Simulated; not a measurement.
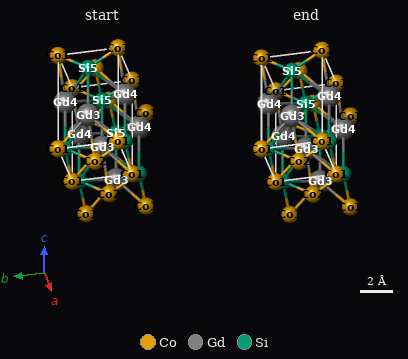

The structure of solid GdCoSi (set up in P4/nmm) before (left) and after (right) a relaxation, at one scale.

Style: ball-and-stick. Shown: the cell of the calculation, repeated 2 × 1 × 1 with one cell outlined, from a free direction.

These are results of DFT PBE, scalar-relativistic, plane waves, PAW, not measurements. Settings: plane-wave cutoff 420 eV; k-point mesh 8 × 8 × 6; occupations gaussian; smearing width 0.05 eV; collinear spin; cell and atoms relaxed; force threshold 0.005 eV/Å; at most 80 steps.

Q: Describe what moved and what it gained.

A: The largest moves relative to the cell, 0.053 Å, are those of Si atoms. By element the largest moves are Si 0.053 Å, Gd 0.025 Å. Co stays in place. Cell: a = b 3.901 → 3.945 Å (+1.1 %), c 7.045 → 6.856 Å (−2.7 %). Volume −0.5 %. Among the contacts that change: Gd–Si 3.523 → 3.401 Å, Gd–Si 3.522 → 3.456 Å, Co–Gd 3.009 → 2.958 Å, Co–Si 2.307 → 2.335 Å. The space group stays P4/nmm (No. 129). After 9 accepted moves (14 points after the start) the energy has fallen by 3.4 meV per atom. Largest force component: 0.33 eV/Å at the start, 0.00081 eV/Å at the end. Pressure: 0.35 GPa at the start and 0.00 GPa at the end. The line search rejected the trial steps at points 7, 8, 10, 12 of the run, counted from 0. The SCF was repeated once at an unchanged geometry on a basis and grid sized afresh for the cell, which shifted the energy by less than 0.05 meV per atom at most.

Timing: the PBE cell relaxation behind this (6 atoms in its input) took 2.4 min on 8 threads of Arm Neoverse V2, with a peak memory of 1 GiB. Launch command: `dft run input.yaml --threads 8 --pin off --max-ram 14336MiB --backend cpu --events-out ev --progress --plain --runs-dir out`. The host was shared with other jobs. The program was a development build.
